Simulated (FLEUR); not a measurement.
## TiS: 7 runs along one coordinate

System: TiS (P-6m2, 2 atoms in the cell).
Method: Kohn-Sham DFT of a periodic cell, PBE, all-electron, no spin polarisation (FLEUR MaX-R8.1 (later development tree)).

The 7 runs differ only in the geometry, by an even scaling of the cell at fixed fractional positions. The structure derives from a Materials Project entry.

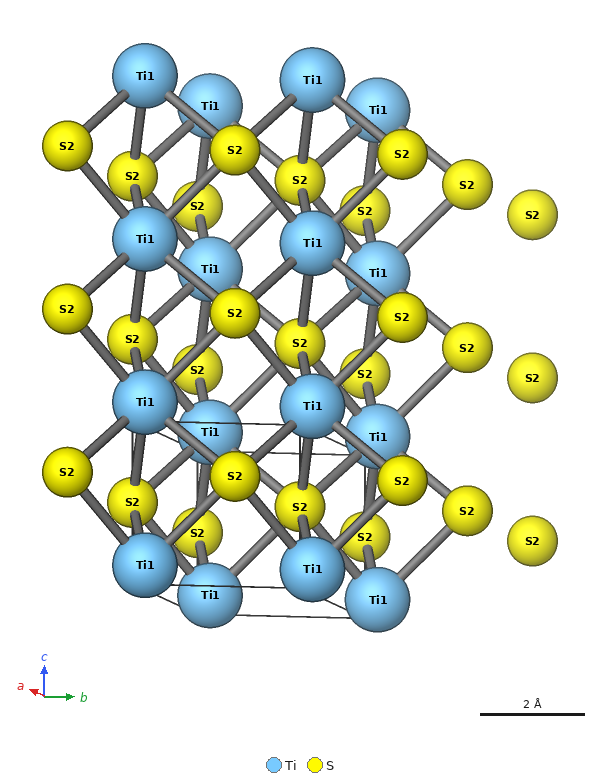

Figure 1. The structure of run 4 (ball-and-stick view of the cell of the calculation, repeated 2 × 2 × 3, seen at an oblique angle; atoms are numbered from 1 in the order of the input).

**Input of run 4**
```
<?xml version="1.0" encoding="UTF-8" standalone="no"?>
<fleurInput fleurInputVersion="0.39">
   <comment>
      TiS                                                                                                 
   </comment>
   <calculationSetup>
      <cutoffs Kmax="4.97" Gmax="15.4" GmaxXC="15.4" numbands="0"/>
      <scfLoop itmax="60" minDistance="0.00001" maxIterBroyd="15" imix="Anderson" alpha="0.05" precondParam="0.0" spinf="2.0" sdNocoIR="T"/>
      <coreElectrons ctail="T" frcor="F" kcrel="0" coretail_lmax="0"/>
      <xcFunctional name="pbe" relativisticCorrections="F"/>
      <magnetism jspins="1"/>
      <soc l_soc="F" theta="0.0" phi="0.0" spav="F"/>
      <expertModes spex="0" secvar="F"/>
      <geometryOptimization l_f="T" forcealpha="1.0" forcemix="BFGS" epsdisp="0.0005" epsforce="0.0002"/>
      <ldaU l_linMix="F" mixParam="0.05" spinf="1.0"/>
   </calculationSetup>
   <cell>
      <bzIntegration valenceElectrons="18.0" mode="hist" fermiSmearingEnergy="0.00183747">
         <kPointListSelection listName="default-1"/>
         <!-- k-points included here -->
         <xi:include xmlns:xi="http://www.w3.org/2001/XInclude" href="kpts.xml"> </xi:include>
      </bzIntegration>
      <!-- symmetry operations included here -->
      <xi:include xmlns:xi="http://www.w3.org/2001/XInclude" href="sym.xml"> </xi:include>
      <bulkLattice scale="1.0">
         <bravaisMatrix>
            <row-1>    6.1740579793303478     0.0000000000000000     0.0000000000000000</row-1>
            <row-2>   -3.0870289897596601     5.3468910545735184     0.0000000000000000</row-2>
            <row-3>    0.0000000000000000     0.0000000000000000     6.0793663137277987</row-3>
         </bravaisMatrix>
      </bulkLattice>
   </cell>
   <atomSpecies>
      <species name="Titanium (Ti)" element="Ti" atomicNumber="22">
         <mtSphere radius="2.24" gridPoints="763" logIncrement="0.016"/>
         <atomicCutoffs lmax="9" lnonsphr="7"/>
         <electronConfig flipSpins="F">
            <coreConfig>(1s1/2) (2s1/2) (2p1/2) (2p3/2)</coreConfig>
            <valenceConfig>(3s1/2) (3p1/2) (3p3/2) (4s1/2) (3d3/2) (3d5/2)</valenceConfig>
            <stateOccupation state="(3d3/2)" spinUp="0.400000" spinDown="0.400000"/>
            <stateOccupation state="(3d5/2)" spinUp="0.600000" spinDown="0.600000"/>
         </electronConfig>
         <energyParameters s="4" p="4" d="3" f="4"/>
         <lo type="SCLO" l="0" n="3" eDeriv="0"/>
         <lo type="SCLO" l="1" n="3" eDeriv="0"/>
         <lo type="SCLO" l="1" n="3" eDeriv="1"/>
         <lo type="SCLO" l="2" n="3" eDeriv="2"/>
         <lo type="SCLO" l="3" n="4" eDeriv="2"/>
      </species>
      <species name="Sulfur (S)" element="S" atomicNumber="16">
         <mtSphere radius="1.97" gridPoints="671" logIncrement="0.017"/>
         <atomicCutoffs lmax="8" lnonsphr="6"/>
         <electronConfig flipSpins="F">
            <coreConfig>(1s1/2) (2s1/2) (2p1/2) (2p3/2)</coreConfig>
            <valenceConfig>(3s1/2) (3p1/2) (3p3/2)</valenceConfig>
            <stateOccupation state="(3p1/2)" spinUp="0.666667" spinDown="0.666667"/>
            <stateOccupation state="(3p3/2)" spinUp="1.333333" spinDown="1.333333"/>
         </electronConfig>
         <energyParameters s="3" p="3" d="3" f="4"/>
         <lo type="SCLO" l="0" n="3" eDeriv="2"/>
         <lo type="SCLO" l="1" n="3" eDeriv="2"/>
         <lo type="SCLO" l="2" n="3" eDeriv="2"/>
         <lo type="SCLO" l="3" n="4" eDeriv="2"/>
      </species>
   </atomSpecies>
   <atomGroups>
      <atomGroup species="Titanium (Ti)">
         <relPos label="                   1">-1.000/3.000 1.000/3.000 .0000000000</relPos>
         <force calculate="T" relaxXYZ="TTT"/>
      </atomGroup>
      <atomGroup species="Sulfur (S)">
         <relPos label="                   2">.0000000000 .0000000000 1.000/2.000</relPos>
         <force calculate="T" relaxXYZ="TTT"/>
      </atomGroup>
   </atomGroups>
   <output dos="F" band="F" slice="F">
      <checks vchk="F" cdinf="F"/>
      <bandDOS minEnergy="-.5*Htr" maxEnergy="0.5*Htr" sigma="0.015" storeEVData="T"/>
      <vacuumDOS vacdos="F" integ="F" star="F" nstars="0" locx1="0.0" locy1="0.0" locx2="0.0" locy2="0.0" nstm="0" tworkf="0.0"/>
      <unfoldingBand unfoldBand="F" supercellX="1" supercellY="1" supercellZ="1"/>
      <plotting iplot="0" polar="F">
         <plot TwoD="T" vec1="  1.0  0.0  0.0" vec2="  0.0  1.0  0.0" vec3="  0.0  0.0  1.0" zero="  0.0  0.0  0.0" file="plot"/>
      </plotting>
      <chargeDensitySlicing numkpt="0" minEigenval="0.0" maxEigenval="0.0" nnne="0" pallst="F"/>
      <specialOutput eonly="F"/>
      <moessbauerParams electricFieldGradient="T" isomerShift="T" coreHyperfine="T" valenceHyperfine="T"/>
      <magneticCircularDichroism mcd="F" energyLo="-10.0" energyUp="0.0"/>
   </output>
  <!-- We include the file relax.xml here to enable relaxations (see documentation) -->
  <xi:include xmlns:xi="http://www.w3.org/2001/XInclude" href="relax.xml"> <xi:fallback/> </xi:include>
</fleurInput>
```

Command:
```bash
inpgen -f crystal.txt -profile fastHighL; fleur_MPI
```

Run 6 has the same physical settings and fractional positions; its lattice vectors (Å) are:
```
   3.310165    0.000000    0.000000
  -1.655082    2.866687    0.000000
   0.000000    0.000000    3.259397
```

**Results, with one run withheld**

| run | volume per atom (Å³) | free energy per atom, from the lowest run given (meV) |
| --- | --- | --- |
| 1 | 13.978 | 28.12 |
| 2 | 14.275 | 12.34 |
| 3 | 14.572 | 3.20 |
| 4 | 14.870 | 0.00 |
| 5 | 15.167 | 2.14 |
| 6 | 15.465 | ? |
| 7 | 15.762 | 20.32 |

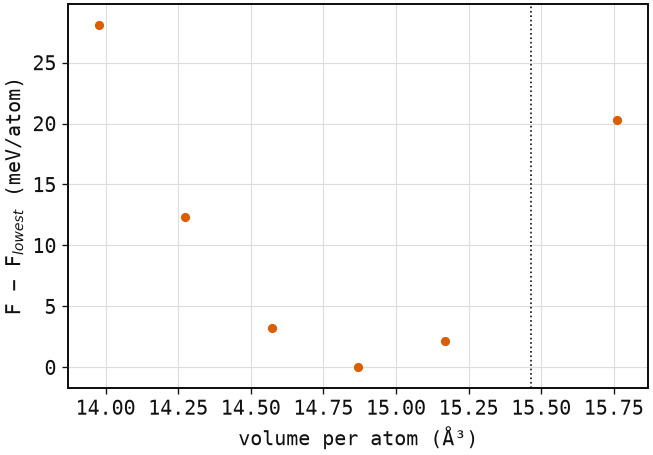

Figure 2. Free energy per atom of the runs given; the dotted line marks run 6.

Estimate the energy of run 6 from the others.

A cubic polynomial in V^(−2/3) (the Birch–Murnaghan form), fitted to the 6 runs given, misses them by under 0.01 meV per atom. With x = V^(−2/3) − 0.16626 Å⁻², it reads F = 0.60029 + 1166.2 x + 5.4934e+05 x² + 7.6479e+05 x³ (meV per atom). At run 6 it gives 9.10 meV per atom, and the run itself gives 9.08. The fit has its minimum at 14.894 Å³ per atom, where V d²F/dV² gives 143 GPa. Cell shape and fractional positions are held, so this is the stiffness under even scaling; the relaxed bulk modulus wasn't computed.

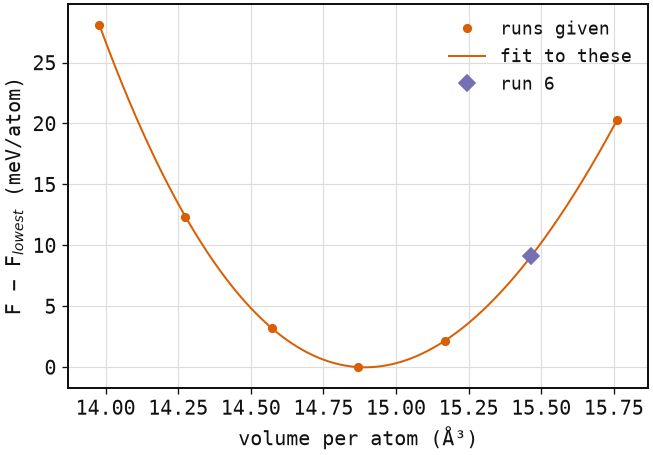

Figure 3. The fit and the withheld run.

**Output (run 6)**
```
Welcome to FLEUR        (www.flapw.de)
      MaX-Release 8.1          (www.max-centre.eu)

 ========== k-point set info ==========
 Selected k-point list: default-1
 k-point list type: mesh
 9 x 9 x 8
 Number of k points: 60

 ------------Calculation Setup---------------------------
 Number of MPI-tasks      :            1
 Number of PE/node        :            1
 Number of OMP-threads    :            1
 Most efficient MPI parallelization for:
           1           2           3           4           5           6          10          12          15          20          30          60
 Additional eigenvalue parallelization possible
 Number of basis functions:          514
 Approximate size of matrices (H+S) per k-point:         0.008 GB
 --------------------------------------------------------

 Iteration:     1   Distance:       7.19122081 me/bohr^3

 Iteration:     2   Distance:       6.32498221 me/bohr^3

 Iteration:     3   Distance:       3.46944517 me/bohr^3

 Iteration:     4   Distance:       3.58047902 me/bohr^3

 Iteration:     5   Distance:       0.56998964 me/bohr^3

 Iteration:     6   Distance:       0.18557435 me/bohr^3

 Iteration:     7   Distance:       0.07489496 me/bohr^3

 Iteration:     8   Distance:       0.01557267 me/bohr^3

 Iteration:     9   Distance:       0.01232375 me/bohr^3

 Iteration:    10   Distance:       0.00453458 me/bohr^3

 Iteration:    11   Distance:       0.00093779 me/bohr^3

 Iteration:    12   Distance:       0.00075354 me/bohr^3

 Iteration:    13   Distance:       0.00012252 me/bohr^3

 Iteration:    14   Distance:       0.00014949 me/bohr^3

 Iteration:    15   Distance:       0.00000849 me/bohr^3

 ********************************************************************
 Run finished successfully
 Stop message:
   all done
 ********************************************************************
```

Wall-clock times with 2 atoms in the input: PBE equation of state (6 runs), 1.7 to 2.1 min each; PBE single point, 2.5 min. They ran on one thread of Arm Neoverse V1. This isn't a like-for-like benchmark. The hosts were shared with other jobs, which can slow a run.
